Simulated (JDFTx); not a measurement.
**Hf: geometry relaxation (part 2 of 2)**

Continued. System: Hf (P6₃/mmc, 2 atoms in the cell). Method: Kohn-Sham DFT of a periodic cell, PBE with D3, PseudoDojo-SR-PBE-0.5-standard, no spin polarisation (JDFTx 1.7.0 (patched build)); cutoff 789.13 eV, 10×10×5 k-mesh, fermi-dirac of 0.05 eV. The structure derives from an entry of the Crystallography Open Database.

Geometry of the input (Å; fractional positions):
```
3.1967  0.0000  0.0000
-1.5983  2.7684  0.0000
0.0000  0.0000  5.0578
Hf 0.6667  0.3333  0.7500
Hf 0.3333  0.6667  0.2500
```

Log, continued
```
-------- Electronic minimization -----------
Will mix electronic density at each iteration.
	FillingsUpdate:  mu: +0.540483971  nElectrons: 24.000000
	FillingsUpdate:  mu: +0.552760976  nElectrons: 24.000000
SCF: Cycle:  0   F: -100.200780124518175   dF: -4.195e-04   |Residual|: 2.436e-03   |deigs|: 5.621e-05
	FillingsUpdate:  mu: +0.552799286  nElectrons: 24.000000
SCF: Cycle:  1   F: -100.200784068128286   dF: -3.944e-06   |Residual|: 1.437e-03   |deigs|: 6.544e-05
	FillingsUpdate:  mu: +0.552869709  nElectrons: 24.000000
SCF: Cycle:  2   F: -100.200785207080031   dF: -1.139e-06   |Residual|: 1.602e-04   |deigs|: 1.363e-04
	FillingsUpdate:  mu: +0.552870309  nElectrons: 24.000000
SCF: Cycle:  3   F: -100.200785667342416   dF: -4.603e-07   |Residual|: 1.011e-04   |deigs|: 9.509e-06
	FillingsUpdate:  mu: +0.552890937  nElectrons: 24.000000
SCF: Cycle:  4   F: -100.200785864804757   dF: -1.975e-07   |Residual|: 6.739e-05   |deigs|: 6.028e-05
	FillingsUpdate:  mu: +0.552883736  nElectrons: 24.000000
SCF: Cycle:  5   F: -100.200785951118363   dF: -8.631e-08   |Residual|: 2.832e-05   |deigs|: 2.181e-05
	FillingsUpdate:  mu: +0.552883147  nElectrons: 24.000000
SCF: Cycle:  6   F: -100.200785985656893   dF: -3.454e-08   |Residual|: 4.120e-05   |deigs|: 1.271e-06
	FillingsUpdate:  mu: +0.552882934  nElectrons: 24.000000
SCF: Cycle:  7   F: -100.200786002201355   dF: -1.654e-08   |Residual|: 4.960e-05   |deigs|: 1.408e-06
	FillingsUpdate:  mu: +0.552884503  nElectrons: 24.000000
SCF: Cycle:  8   F: -100.200786010225528   dF: -8.024e-09   |Residual|: 3.827e-05   |deigs|: 2.697e-06
	FillingsUpdate:  mu: +0.552885786  nElectrons: 24.000000
SCF: Cycle:  9   F: -100.200786013899418   dF: -3.674e-09   |Residual|: 2.911e-05   |deigs|: 3.377e-06
	FillingsUpdate:  mu: +0.552885912  nElectrons: 24.000000
SCF: Cycle: 10   F: -100.200786015496760   dF: -1.597e-09   |Residual|: 2.975e-05   |deigs|: 9.775e-07
	FillingsUpdate:  mu: +0.552886011  nElectrons: 24.000000
SCF: Cycle: 11   F: -100.200786016104942   dF: -6.082e-10   |Residual|: 2.957e-05   |deigs|: 6.476e-07
	FillingsUpdate:  mu: +0.552886004  nElectrons: 24.000000
SCF: Cycle: 12   F: -100.200786016331520   dF: -2.266e-10   |Residual|: 3.034e-05   |deigs|: 3.452e-07
SCF: Converged (|Delta E|<1.000000e-09 for 2 iters).

Setting wave functions to eigenvectors of Hamiltonian

Computing DFT-D3 correction:
# coordination-number Hf 11.705 11.705
# diagonal-C6 Hf 420.98 420.98
EvdW_6 =   -0.009616
EvdW_8 =   -0.020322
# Lattice vectors:
R =
[      5.98999       -2.995            0  ]
[            0      5.18749            0  ]
[            0            0      9.46845  ]
unit cell volume = 294.213

# Strain tensor in Cartesian coordinates:
[  -0.00842486            0            0  ]
[            0  -0.00842486            0  ]
[            0            0  -0.00935476  ]

# Stress tensor in Cartesian coordinates [Eh/a0^3]:
[  1.62941e-06            0            0  ]
[            0  1.62941e-06            0  ]
[            0            0  2.11782e-07  ]

# Ionic positions in cartesian coordinates:
ion Hf   2.994996938221149   1.729162288518533   7.101334010556418 1
ion Hf   0.000000000000000   3.458324577037067   2.367111336852139 1

# Forces in Cartesian coordinates:
force Hf  -0.000000000000000  -0.000000000000000   0.000000000000000 1
force Hf  -0.000000000000000  -0.000000000000000   0.000000000000000 1

# Energy components:
   Eewald =      -78.7720960977163713
       EH =       13.9013325496931994
     Eloc =      -53.8943272870403973
      Enl =        5.4591518902613014
     EvdW =       -0.0299376182215555
      Exc =      -28.5324391574698275
 Exc_core =       12.6565421317320652
       KE =       29.0113540862563148
-------------------------------------
     Etot =     -100.2004195025052695
       TS =        0.0003665138262486
-------------------------------------
        F =     -100.2007860163315200

LatticeMinimize: Iter:   2  F: -100.200786016331520  |grad|_K:  1.015e-04  alpha:  1.000e+00  linmin: -8.400e-01

#--- Lowdin population analysis ---
# oxidation-state Hf +0.068 +0.068

Computing DFT-D3 correction:
# coordination-number Hf 11.707 11.707
# diagonal-C6 Hf 420.98 420.98
EvdW_6 =   -0.009618
EvdW_8 =   -0.020331

-------- Electronic minimization -----------
Will mix electronic density at each iteration.
	FillingsUpdate:  mu: +0.552886004  nElectrons: 24.000000
	FillingsUpdate:  mu: +0.553071200  nElectrons: 24.000000
SCF: Cycle:  0   F: -100.200786033654651   dF: -9.758e-08   |Residual|: 2.759e-05   |deigs|: 1.549e-07
	FillingsUpdate:  mu: +0.553071183  nElectrons: 24.000000
SCF: Cycle:  1   F: -100.200786042677791   dF: -9.023e-09   |Residual|: 2.748e-05   |deigs|: 6.366e-07
	FillingsUpdate:  mu: +0.553071022  nElectrons: 24.000000
SCF: Cycle:  2   F: -100.200786043846392   dF: -1.169e-09   |Residual|: 2.095e-05   |deigs|: 1.004e-06
	FillingsUpdate:  mu: +0.553070962  nElectrons: 24.000000
SCF: Cycle:  3   F: -100.200786044332133   dF: -4.857e-10   |Residual|: 1.225e-05   |deigs|: 2.380e-06
	FillingsUpdate:  mu: +0.553071079  nElectrons: 24.000000
SCF: Cycle:  4   F: -100.200786044498642   dF: -1.665e-10   |Residual|: 2.895e-06   |deigs|: 1.086e-06
SCF: Converged (|Delta E|<1.000000e-09 for 2 iters).

Setting wave functions to eigenvectors of Hamiltonian

Computing DFT-D3 correction:
# coordination-number Hf 11.707 11.707
# diagonal-C6 Hf 420.98 420.98
EvdW_6 =   -0.009618
EvdW_8 =   -0.020331
# Lattice vectors:
R =
[      5.98915     -2.99458            0  ]
[            0      5.18676            0  ]
[            0            0      9.46831  ]
unit cell volume = 294.126

# Strain tensor in Cartesian coordinates:
[  -0.00856432            0            0  ]
[            0  -0.00856432            0  ]
[            0            0  -0.00936889  ]

# Stress tensor in Cartesian coordinates [Eh/a0^3]:
[ -2.17858e-07            0            0  ]
[            0 -2.17858e-07            0  ]
[            0            0 -1.12933e-06  ]

# Ionic positions in cartesian coordinates:
ion Hf   2.994575698784880   1.728919085816604   7.101232707966883 1
ion Hf   0.000000000000000   3.457838171633208   2.367077569322294 1

# Forces in Cartesian coordinates:
force Hf   0.000000000000000   0.000000000000000   0.000000000000000 1
force Hf   0.000000000000000   0.000000000000000   0.000000000000000 1

# Energy components:
   Eewald =      -78.7799477135125699
       EH =       13.8982179938371733
     Eloc =      -53.8837866661147658
      Enl =        5.4591519950333574
     EvdW =       -0.0299486981162916
      Exc =      -28.5326982741686059
 Exc_core =       12.6565421321011442
       KE =       29.0120494646222973
-------------------------------------
     Etot =     -100.2004197663182481
       TS =        0.0003662781803946
-------------------------------------
        F =     -100.2007860444986420

LatticeMinimize: Iter:   3  F: -100.200786044498642  |grad|_K:  5.132e-05  alpha:  1.000e+00  linmin:  3.315e-01

#--- Lowdin population analysis ---
# oxidation-state Hf +0.068 +0.068

Computing DFT-D3 correction:
# coordination-number Hf 11.706 11.706
# diagonal-C6 Hf 420.98 420.98
EvdW_6 =   -0.009617
EvdW_8 =   -0.020328

-------- Electronic minimization -----------
Will mix electronic density at each iteration.
	FillingsUpdate:  mu: +0.553071079  nElectrons: 24.000000
	FillingsUpdate:  mu: +0.553015442  nElectrons: 24.000000
SCF: Cycle:  0   F: -100.200786055564834   dF: -4.996e-09   |Residual|: 7.102e-06   |deigs|: 6.758e-08
	FillingsUpdate:  mu: +0.553015307  nElectrons: 24.000000
SCF: Cycle:  1   F: -100.200786063629621   dF: -8.065e-09   |Residual|: 7.393e-06   |deigs|: 3.557e-07
	FillingsUpdate:  mu: +0.553015249  nElectrons: 24.000000
SCF: Cycle:  2   F: -100.200786063766060   dF: -1.364e-10   |Residual|: 6.749e-06   |deigs|: 1.419e-07
	FillingsUpdate:  mu: +0.553014855  nElectrons: 24.000000
SCF: Cycle:  3   F: -100.200786063818981   dF: -5.292e-11   |Residual|: 2.358e-06   |deigs|: 9.966e-07
SCF: Converged (|Delta E|<1.000000e-09 for 2 iters).

Setting wave functions to eigenvectors of Hamiltonian

Computing DFT-D3 correction:
# coordination-number Hf 11.706 11.706
# diagonal-C6 Hf 420.98 420.98
EvdW_6 =   -0.009617
EvdW_8 =   -0.020328
# Lattice vectors:
R =
[      5.98922     -2.99461            0  ]
[            0      5.18682            0  ]
[            0            0      9.46897  ]
unit cell volume = 294.154

# Strain tensor in Cartesian coordinates:
[  -0.00855232            0            0  ]
[            0  -0.00855232            0  ]
[            0            0  -0.00930019  ]

# Stress tensor in Cartesian coordinates [Eh/a0^3]:
[ -2.00435e-08            0            0  ]
[            0 -2.00435e-08            0  ]
[            0            0  -6.1418e-07  ]

# Ionic positions in cartesian coordinates:
ion Hf   2.994611957229991   1.728940019639649   7.101725187114308 1
ion Hf   0.000000000000000   3.457880039279298   2.367241729038102 1

# Forces in Cartesian coordinates:
force Hf   0.000000000000000  -0.000000000000000  -0.000000000000000 1
force Hf   0.000000000000000  -0.000000000000000  -0.000000000000000 1

# Energy components:
   Eewald =      -78.7775314283508550
       EH =       13.8991233048482492
     Eloc =      -53.8869318434325919
      Enl =        5.4591385505911854
     EvdW =       -0.0299452622818278
      Exc =      -28.5326042087311293
 Exc_core =       12.6565421310966126
       KE =       29.0117891837477089
-------------------------------------
     Etot =     -100.2004195725126294
       TS =        0.0003664913063465
-------------------------------------
        F =     -100.2007860638189811

LatticeMinimize: Iter:   4  F: -100.200786063818981  |grad|_K:  2.695e-05  alpha:  1.000e+00  linmin: -9.809e-01
LatticeMinimize: Converged (|Delta F|<1.000000e-06 for 2 iters).

#--- Lowdin population analysis ---
# oxidation-state Hf +0.068 +0.068

Dumping 'run.eigStats' ...
	eMin: -1.719527 at state 0 ( [ +0.000000 +0.000000 +0.000000 ] spin 0 )
	HOMO: +0.552692 at state 41 ( [ +0.300000 +0.300000 +0.400000 ] spin 0 )
	mu  : +0.553015
	LUMO: +0.558531 at state 32 ( [ +0.200000 +0.200000 +0.400000 ] spin 0 )
	eMax: +0.799367 at state 15 ( [ +0.000000 +0.500000 +0.000000 ] spin 0 )
	HOMO-LUMO gap: +0.005839
	Optical gap  : +0.011758 at state 35 ( [ +0.200000 +0.300000 +0.400000 ] spin 0 )
Done!
```

Trajectory as extended XYZ (Å, eV, eV/Å), 5 frames, from step=0 to step=4
```
2
Lattice="3.1967 0.0000 0.0000 -1.5983 2.7684 0.0000 0.0000 0.0000 5.0578" Properties=species:S:1:pos:R:3:forces:R:3 step=0 energy=-2726.59167
Hf    1.5983    0.9228    3.7934    0.0000   0.0000   0.0000
Hf    0.0000    1.8456    1.2645    0.0000   0.0000   0.0000
2
Lattice="3.1907 0.0000 0.0000 -1.5953 2.7632 0.0000 0.0000 0.0000 5.0472" Properties=species:S:1:pos:R:3:forces:R:3 step=1 energy=-2726.59583
Hf    1.5953    0.9211    3.7854    0.0000   0.0000   0.0000
Hf    0.0000    1.8421    1.2618    0.0000   0.0000   0.0000
2
Lattice="3.1698 0.0000 0.0000 -1.5849 2.7451 0.0000 0.0000 0.0000 5.0105" Properties=species:S:1:pos:R:3:forces:R:3 step=2 energy=-2726.60229
Hf    1.5849    0.9150    3.7579    0.0000   0.0000   0.0000
Hf    0.0000    1.8301    1.2526    0.0000   0.0000   0.0000
2
Lattice="3.1693 0.0000 0.0000 -1.5847 2.7447 0.0000 0.0000 0.0000 5.0104" Properties=species:S:1:pos:R:3:forces:R:3 step=3 energy=-2726.60229
Hf    1.5847    0.9149    3.7578    0.0000   0.0000   0.0000
Hf    0.0000    1.8298    1.2526    0.0000   0.0000   0.0000
2
Lattice="3.1694 0.0000 0.0000 -1.5847 2.7447 0.0000 0.0000 0.0000 5.0108" Properties=species:S:1:pos:R:3:forces:R:3 step=4 energy=-2726.60229
Hf    1.5847    0.9149    3.7581    0.0000   0.0000   0.0000
Hf    0.0000    1.8298    1.2527    0.0000   0.0000   0.0000
```

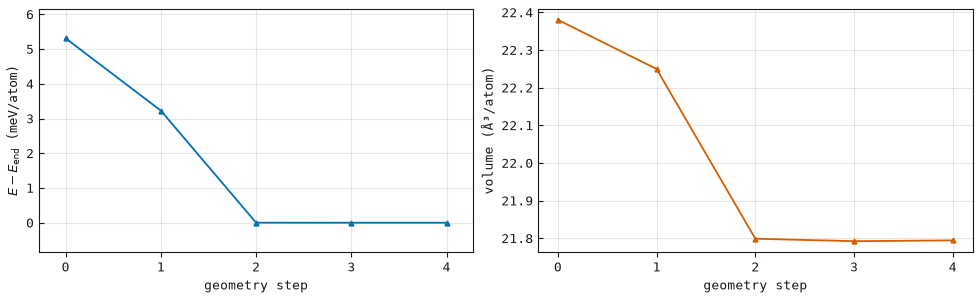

**Figure 1.** Progress of the relaxation, step by step (steps are counted from 0).

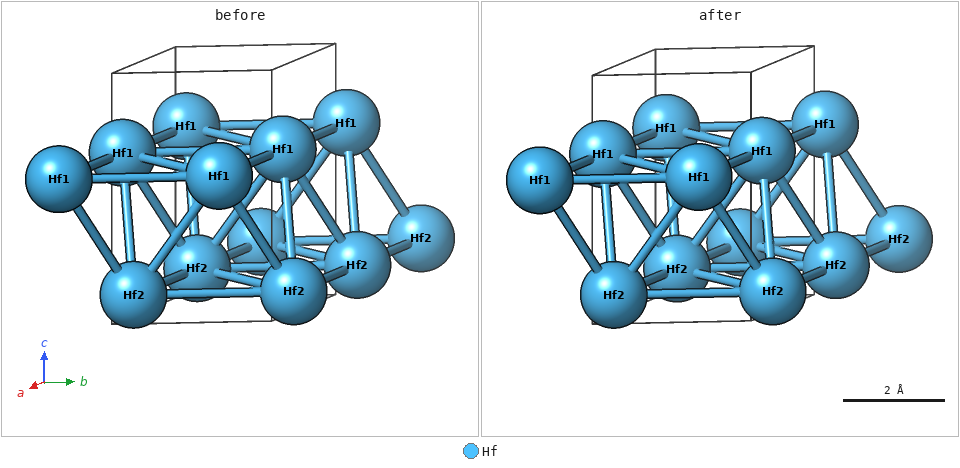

**Figure 2.** Before (left) and after (right) the relaxation, at one scale (ball-and-stick view of the cell of the calculation, repeated 3 × 2 × 1, seen slightly off an axis). The atoms keep their places relative to the cell (all moves are under 0.005 Å). The volume changes by −2.6 %, with a = b 3.197 → 3.169 Å (−0.9 %), c 5.058 → 5.011 Å (−0.9 %). Among the contacts that change: Hf1–Hf2 3.131 → 3.102 Å, Hf1–Hf1 3.197 → 3.169 Å. The space group stays P6_3/mmc (No. 194). After 4 geometry steps the energy has fallen by 5.3 meV per atom. All forces vanish by symmetry, so only the cell relaxes. (Atoms are counted from 1 in the order of the input.)

Summary

```tsv
quantity	value
outcome	converged
space group (tolerance 0.01 Å)	P6₃/mmc (194)
electrons treated	24
free energy	−2726.6023 eV
Fermi energy	15.048 eV
gap on the k-point mesh	none (metallic)
pressure	0.01 GPa
final volume	43.59 Å³
largest force (length of the vector) at the end	under 0.001 eV/Å
final cell	a = 3.169 Å, b = 3.169 Å, c = 5.011 Å, α = 90.00°, β = 90.00°, γ = 120.00°
```

Remarks

Spin–orbit coupling is left out, which matters for Hf.

Hardware used: one thread of Arm Neoverse V2. The host was shared with other jobs.
